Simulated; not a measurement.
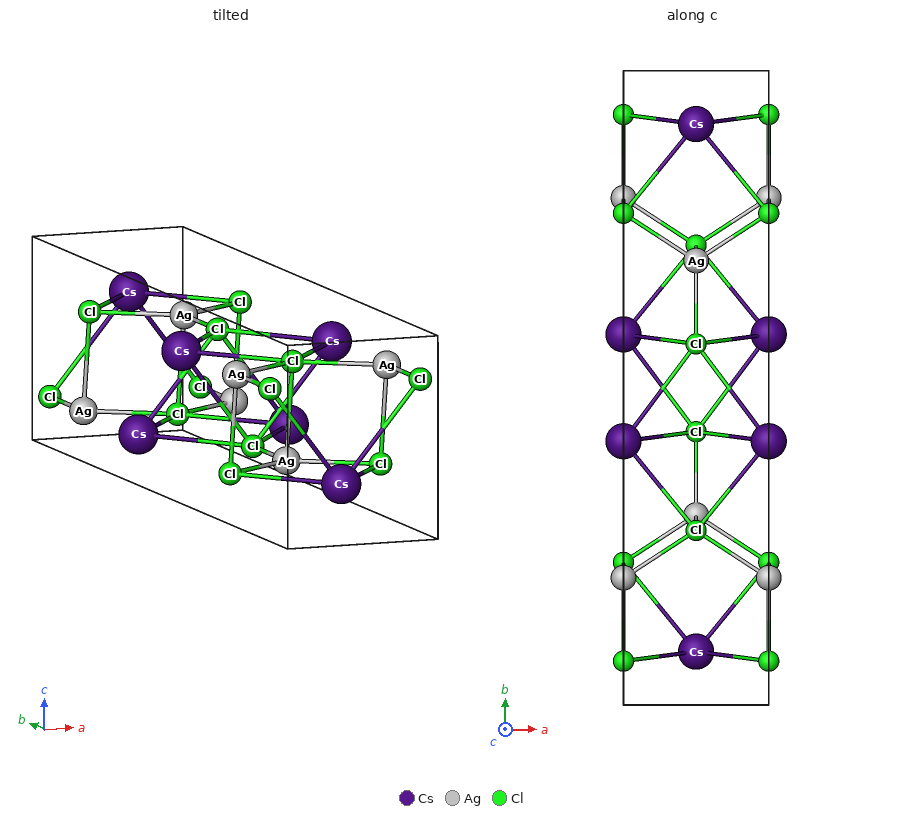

The crystal in a ball-and-stick representation, seen slightly off an axis and along the c axis. The wireframe shows the conventional unit cell.

CsAgCl2, space group Cmcm (No. 63), a = 4.417 Å, b = 19.283 Å, c = 5.650 Å, α = 90.00°, β = 90.00°, γ = 90.00°. Starting structure: a structure as deposited in the Crystallography Open Database. Earlier steps of the study may have refined or changed the cell and positions. It was run through an electronic-structure code as a DFT input.

This one geometry was computed with an electronic-structure code (DFT, plane waves, PAW) at five levels of theory: HSE06, PBE, r2SCAN, PBE with spin-orbit coupling and PBE0. It was relaxed beforehand with r2SCAN.

Question: How does the band gap change with the level of theory?

Answer: PBE with spin-orbit coupling: a gap of 2.29 eV, indirect; PBE: a gap of 2.32 eV, indirect; r2SCAN: a gap of 2.85 eV, indirect; HSE06: a gap of 3.77 eV, indirect; PBE0: a gap of 4.49 eV, indirect.

Question: Collect the results in a table.

Answer:
| level | cutoff (eV) | k-mesh of the run's cell | gap (eV) | pressure (GPa) |
| --- | --- | --- | --- | --- |
| HSE06 | 420 | 4×4×4 | 3.77 | 0.7 |
| PBE | 420 | 6×6×4 | 2.32 | 1.0 |
| r2SCAN | 500 | 6×6×4 | 2.85 | 0.0 |
| PBE with spin-orbit coupling | 420 | 6×6×4 | 2.29 | 1.0 |
| PBE0 | 420 | 4×4×4 | 4.49 | 0.6 |

Gaps are taken on the k-mesh, the band path or extra points of each run.

Run times: 5 timed runs behind this (inputs of 8 atoms) took 21 s to 2.8 min of wall time each (median 31 s), on 2 threads of AMD EPYC 7R13 (Zen 3), plus one NVIDIA H100 GPU for 3 of the runs. Among them: PBE band structure, 21 s on 2 threads; HSE06 single point, 2.8 min on one NVIDIA H100 GPU, with 2 threads. The times give a sense of scale, and aren't a controlled comparison. The hosts were shared, and the program was a development build.
